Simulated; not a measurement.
System: Mg.

Input file:

```
crystal:
  lattice:
    - [-1.83599163, 1.83599163, 1.67940402]
    - [1.83599163, -1.83599163, 1.67940402]
    - [1.83599163, 1.83599163, -1.67940402]
  atoms:
    - { symbol: Mg, position: [0.0, 0.0, 0.0] }
hamiltonian:
  xc: r2scan
  pseudopotentials: { kind: paw }
kpoints:
  mp_grid: { grid: [6, 6, 6] }
  band_path:
    path:
      - [[0.0, 0.0, 0.0], [0.0, 0.0, 0.5], [-0.5, 0.5, 0.5], [0.0, 0.0, 0.0], [0.4591746214, 0.4591746214, -0.4591746214], [0.25, 0.25, 0.25], [0.0, 0.5, 0.0], [-0.4591746214, 0.5408253786, 0.4591746214], [-0.5, 0.5, 0.5]]
      - [[0.0, 0.0, 0.5], [0.25, 0.25, 0.25]]
    npoints: 14
scf:
  occupations: { method: fermi_dirac, width: 0.05 }
  n_extra_bands: 6
output:
  forces: true
  stress: true
  eigenvalues: true
  fatbands: false
  write_density: true
  write_potential: true
  elf: true
  volumetric_format: npy
```

Run with:

```sh
dft run input.yaml --threads 2 --pin off --max-ram 5632MiB --backend cpu --events-out ev --progress --plain --runs-dir out
```

Below, planes, directions and counts refer to the conventional cell (a = 3.67 Å, b = 3.67 Å, c = 3.36 Å, α = 90.00°, β = 90.00°, γ = 90.00°).

Space group I4/mmm; a cell that goes back to a database of computed crystals (as listed there, or changed since), not necessarily the ambient phase.

Method: Kohn-Sham DFT of a periodic cell, r2SCAN, built-in PAW.

Predict the valence pseudo-density and electron localisation function between the atoms.

Answer. Mg–Mg (3.09 Å): the density is about 0.1 e/Å³ at the midpoint; the ELF reaches about 0.55 near the midpoint.

Does the calculation make it a metal, or give it a gap?

Answer. It is metallic or semimetallic at this level of theory: no gap opens.

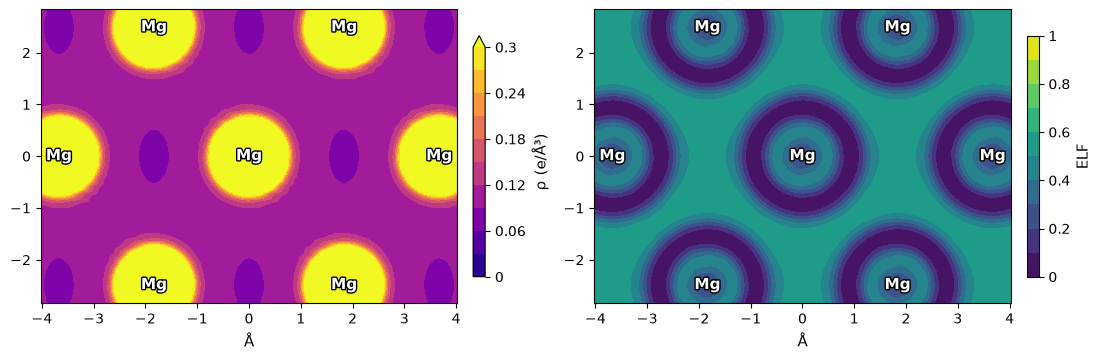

Computed valence pseudo-density and electron localisation function on the (101̄) plane of the conventional cell, in this order. 

In a PAW calculation such maps are meaningful between the atoms, not at the nuclei.

Cost: the r2SCAN band structure behind this took 1.3 s of wall time on 2 threads of Arm Neoverse V2, with a peak memory of 0.31 GiB. The host was shared with other jobs. The program was a development build.
